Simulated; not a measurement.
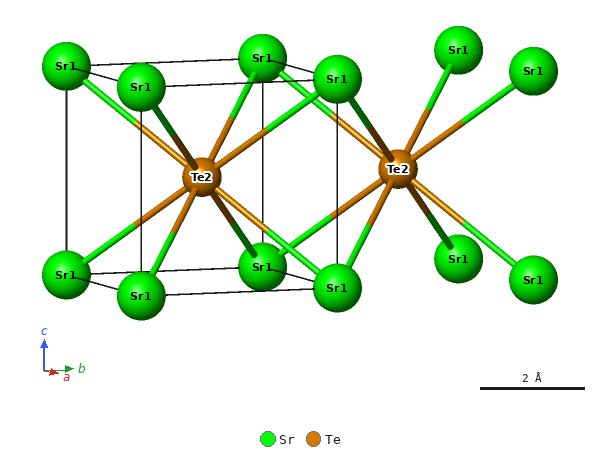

Fig. 1: The structure as given in the input (ball-and-stick view of the cell of the calculation, repeated 1 × 2 × 1, seen slightly off an axis; atoms are numbered from 1 in the order of the input). Near neighbours in the crystal (not all of them lie inside the picture): Sr has 8 Te at 3.51 Å; Te has 8 Sr at 3.51 Å.

Run report: SrTe, single-point calculation

- system: SrTe (Pm-3m, 2 atoms in the cell)
- method: DFT, LDA, plane waves, PAW, no spin polarisation

The structure derives from a Materials Project entry. Some settings of this run were made unusual or wrong on purpose. Figures and captions count atoms from 1; the log counts them from 0 in places.

Input:
```yaml
crystal:
  lattice:
    - [4.0492851938, 0.0, 0.0]
    - [0.0, 4.0492851938, 0.0]
    - [0.0, 0.0, 4.0492851938]
  atoms:
    - { symbol: Sr, position: [0.0, 0.0, 0.0] }
    - { symbol: Te, position: [0.5, 0.5, 0.5] }
basis:
  ecutwfc: 420
kpoints:
  mp_grid: { grid: [10, 10, 10] }
hamiltonian:
  xc: lda
scf:
  occupations: { method: fixed }
  max_iter: 80
output:
  forces: true
  eigenvalues: true
  stress: true
```

Command:
```bash
dft run input.yaml --threads 1 --pin off --max-ram 1331MiB --backend cpu --events-out ev --progress --plain --runs-dir out
```

Log:
```
Engine: dft, aarch64-unknown-linux-gnu
Pseudopotentials: kind: paw
Pseudopotential: Sr, paw, valence charge 10, recommended cutoff 420 eV (normal), Sr.paw
Pseudopotential: Te, paw, valence charge 16, recommended cutoff 420 eV (normal), Te.paw
Functional definition: SPW92
  exchange = slater_x
  correlation = pw_c
Crystal: 2 atoms, lattice volume = 66.395 Å³
Basis set: ecut = 420 eV, 1309 PW (Γ)
Bands: 17, of which v1, the nominal top of the filled ones, is band 13 counted from 1 (12 counted from 0)
Symmetry: 48 space group operations
Space group: Pm-3m (ITA 221), of the structure as read, at distance tolerance 4.0e-5 Å
k-points: 56 of 1000
Non-local potential: Sr, projectors of the file, l = 0: 3, l = 1: 2, l = 2: 2
Non-local potential: Te, projectors of the file, l = 0: 2, l = 1: 2, l = 2: 2, l = 3: 2
PAW form: soft (Blöchl's): semilocal exchange-correlation on the pseudo side does not see the compensation charge
PAW frozen core: Sr, regenerated for the run's functional, and the local potential with it (the file was generated under x = pbe(κ = 0.804, μ = 0.2195149727645171), c = pbe(β = 0.06672455060314922))
PAW frozen core: Te, regenerated for the run's functional, and the local potential with it (the file was generated under x = pbe(κ = 0.804, μ = 0.2195149727645171), c = pbe(β = 0.06672455060314922))
PAW one-centre angular grid: Sr, 110 points (default); XC on 64 Gauss nodes
PAW one-centre angular grid: Te, 590 points (default); XC on 64 Gauss nodes
Initial density: superposition of atomic densities (neutral atoms: chi_scale 0, normalization atom), corrected by the library's trained network
Initial wavefunctions: pseudopotential atomic-orbital guess
Functional: x = slater, c = lda
SCF iter   1: F=—  HF=-10274.630637 eV  |F-HF|=—  |Δ(HF+E_count)|=         —  Δρ=4.54e-3  dr2=4.46e-3  ethr=1.77e-3  ⟨swp⟩=6.3  Hψ=4941  notcnv=0  defer=89
preconditioner: auto → Resta (q_TF=auto, 2.334 Å⁻¹)  ε∞=4.0  [insulator: Δε(μ)=0.318 eV  Ē_g=7.469 eV  n_scr=18 (ndim 8)  ℏωp=12.9 eV  f_vac=0.000  ε∞_Penn≈4.0]
SCF iter   2: F=—  HF=-10274.630507 eV  |F-HF|=—  |Δ(HF+E_count)|=   1.29e-4  Δρ=2.39e-3  dr2=1.38e-3  ethr=1.71e-5  ⟨swp⟩=2.8  Hψ=2109  notcnv=0  defer=106
SCF iter   3: F=—  HF=-10274.630614 eV  |F-HF|=—  |Δ(HF+E_count)|=   1.07e-4  Δρ=2.59e-4  dr2=3.88e-5  ethr=5.31e-6  ⟨swp⟩=3.0  Hψ=1648  notcnv=0  defer=105
SCF iter   4: F=—  HF=-10274.630620 eV  |F-HF|=—  |Δ(HF+E_count)|=   6.00e-6  Δρ=5.86e-5  dr2=5.07e-6  ethr=1.49e-7  ⟨swp⟩=2.0  Hψ=1655  notcnv=0  defer=65
SCF iter   5: F=—  HF=-10274.630618 eV  |F-HF|=—  |Δ(HF+E_count)|=   1.55e-6  Δρ=2.07e-5  dr2=4.04e-7  ethr=1.95e-8  ⟨swp⟩=3.0  Hψ=1496  notcnv=0  defer=65
SCF iter   6: F=-10274.630618 eV  HF=-10274.630618 eV  |F-HF|=9.66e-10  |Δ(HF+E_count)|=   2.59e-8  Δρ=4.52e-6  dr2=1.69e-8  ethr=3.85e-10  ⟨swp⟩=10.1  Hψ=5951  notcnv=0
SCF 1 converged in 6 iterations: F = -10274.630618 eV  dr2 = 1.69e-8
  greatest PAW one-centre occupation: 0.999 electrons in one spin orbital (limit 2), on the Te atom at site 1 (counted from 0), in its partial waves of l = 2
SCF converged after 6 iterations
Free energy (F): -10274.630618 eV
Harris-Foulkes:  -10274.630618 eV  (|F-HF|=9.66e-10)
Internal energy: -10274.630618 eV  (E = F + TS)
E sigma→0 (E₀):  -10274.630618 eV
Fermi energy:    8.774463 eV
--- Per-component energies (eV) ---
  E_band       = -344.293666
  E_kinetic    = 427.347780
  E_local      = -1918.209012  (includes V_loc(G=0)·N_el)
  E_nonlocal   = -98.605474
  E_hartree    = 969.809376
  E_xc         = -296.000354
  E_vxc        = -267.459967  (∫ρ·V_xc dr)
  E_paw        = -7107.696943  (= ΣΔE_a)
  E_vpaw       = -426.988321  (= ΣTr[D̂ρ^β])
  E_aug_tail   = -0.000205  (compensation charges beyond the density's cutoff)
  E_ewald      = -2252.248583
  E_core_change = 0.972797  (= ΣΔE_core)
  E_smearing   = -0.000000  (= −TS)
  E_closure    = -0.000000  (closes the sum)
  Σ components = -10274.630618   (vs F -10274.630618, Δ=0.00e0)
--- Forces (eV/Å), atoms counted from 1 ---
  atom   1  Sr    -0.00000000     0.00000000    -0.00000000
  atom   2  Te     0.00000000    -0.00000000     0.00000000
  max |Σ_I F_I| component: 3.16e-30 eV/Å
--- Stress (GPa, compression-positive) ---
       -2.386821      -0.000000       0.000000
       -0.000000      -2.386821       0.000000
        0.000000       0.000000      -2.386821
  P = ⅓ Tr σ = -2.3868 GPa (-23.868 kbar)
--- Band table (eV; the first three rows and the last of 56) ---
  k-point 0: bands = ["-27.1362", "-27.1362", "-27.1362", "-27.1332", "-27.1332", "-27.0475", "-8.9996", "-8.9996", "-8.9996", "-2.4751", "8.0417", "8.0417", "8.0417", "9.5345", "9.5345", "10.3733", "13.4167"]
  k-point 1: bands = ["-27.1363", "-27.1363", "-27.1362", "-27.1332", "-27.1328", "-27.0465", "-9.0228", "-8.9974", "-8.9974", "-2.4145", "7.3120", "8.0176", "8.0176", "9.5980", "9.9107", "10.9556", "13.4460"]
  k-point 2: bands = ["-27.1365", "-27.1365", "-27.1362", "-27.1331", "-27.1319", "-27.0439", "-9.0824", "-8.9917", "-8.9917", "-2.2489", "6.2018", "7.9529", "7.9529", "9.7802", "10.5057", "12.1025", "13.5260"]
  k-point 55: bands = ["-27.1380", "-27.1380", "-27.1380", "-27.1277", "-27.1277", "-27.0171", "-9.1383", "-9.1383", "-9.1383", "-1.0699", "5.3934", "5.3934", "5.3934", "12.0988", "12.0988", "12.0988", "15.0706"]
```

What the run reported:

- outcome: converged
- space group (tolerance 0.01 Å): Pm-3m (221)
- electrons treated: 26
- free energy: −10274.6306 eV
- Fermi energy: 8.774 eV
- gap on the k-point mesh: 0.31 eV
- pressure: −2.39 GPa
- largest force (length of the vector): under 0.001 eV/Å
- hardware: 1 thread of an Arm (aarch64) CPU, shared host
- wall time: 3.6 s
- peak memory: 0.32 GiB

Remarks:

A setting was made wrong on purpose: fixed occupations whatever the gap (`scf.occupations`). It hardly changed the energy here: the run converged to that of the sound run within 1 meV per atom.
